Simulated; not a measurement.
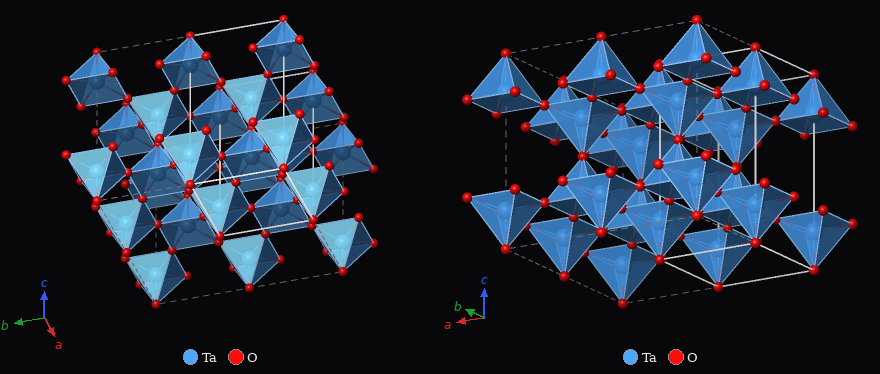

Polyhedra are drawn about Ta (bonds: O–Ta below 2.2 Å); other atoms are plain spheres. Two views of the same piece.

Ta2O5 (space group I4/mmm, No. 139): the end point of a relaxation with DFT r2SCAN, scalar-relativistic, plane waves, PAW.

Question: What figure surrounds each Ta atom, and what does it share with the other drawn polyhedra?

Answer: Ta: TaO5 square pyramid, sharing corners with five neighbours.

Question: What is the connectivity of the polyhedra: isolated, groups, chains, layers or framework?

Answer: They form a three-dimensional framework of corner-sharing square pyramids.

Question: How far apart are the centres of linked polyhedra?

Answer: Centre to centre across a shared corner: 3.77 to 3.84 Å.

Cost: a run of the r2SCAN cell relaxation behind this (7 atoms in its input) took 26 s (wall time) on 2 threads of AMD EPYC 9R45 (Zen 5). The host was shared, and the program was a development build.
